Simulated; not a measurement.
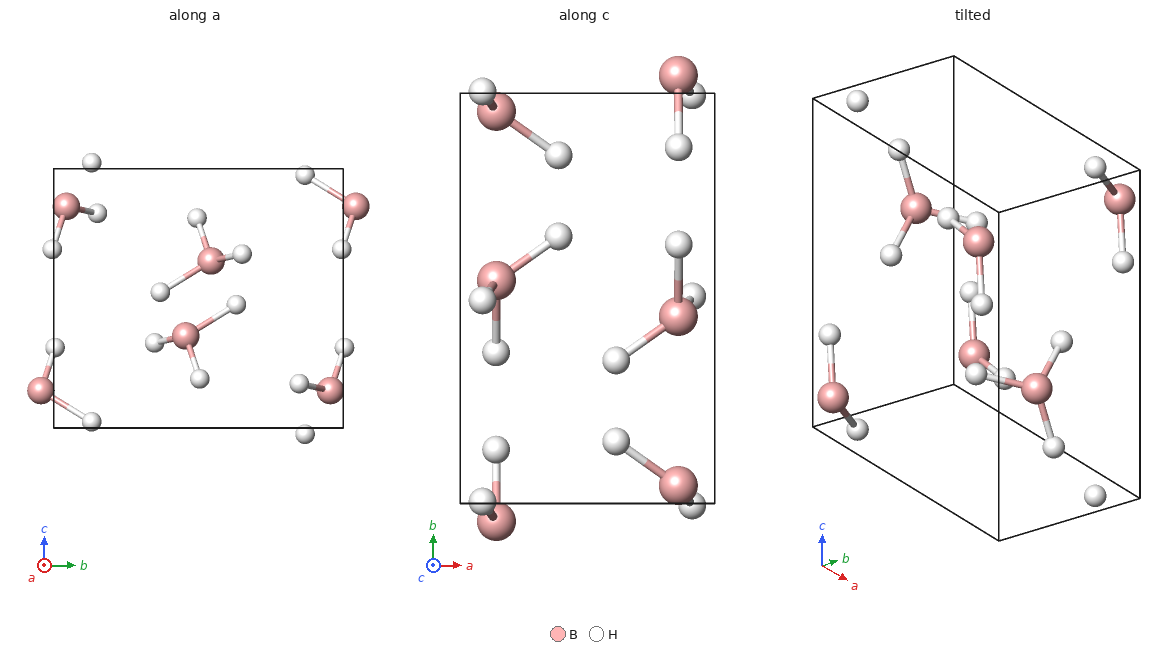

Crystal structure, ball-and-stick style, seen along the a axis, along the c axis and slightly off an axis. Atoms at the boundary of the conventional unit cell (the box) are drawn once for each face, edge or corner they touch.

Lattice parameters: a = 4.29 Å, b = 6.19 Å, c = 6.19 Å, α = 90.00°, β = 116.54°, γ = 90.00°.

Sticks join B–B up to 1.95 Å, B–H up to 1.45 Å (cut-off distances).

Q: What is the formula unit?

A: BH$_{3}$. The cell holds 4 B, 12 H, counting shared atoms by their share.

Q: Space group?

A: P2_1/c (No. 14), with B on 4e, H on 4e, H on 4e and H on 4e.

Q: How far does the bonding extend?

A: The bonds build separate B2H6 groups.

The structure was taken from a structure listed in the Materials Project. Earlier steps of the study may have refined or changed the cell and positions. The program was used for an electronic-structure calculation on it.

A run of the calculation behind this (16 atoms in its input) needed 15 s of wall time on one thread of Arm Neoverse V2. The host was shared with other jobs. The program was a development build.
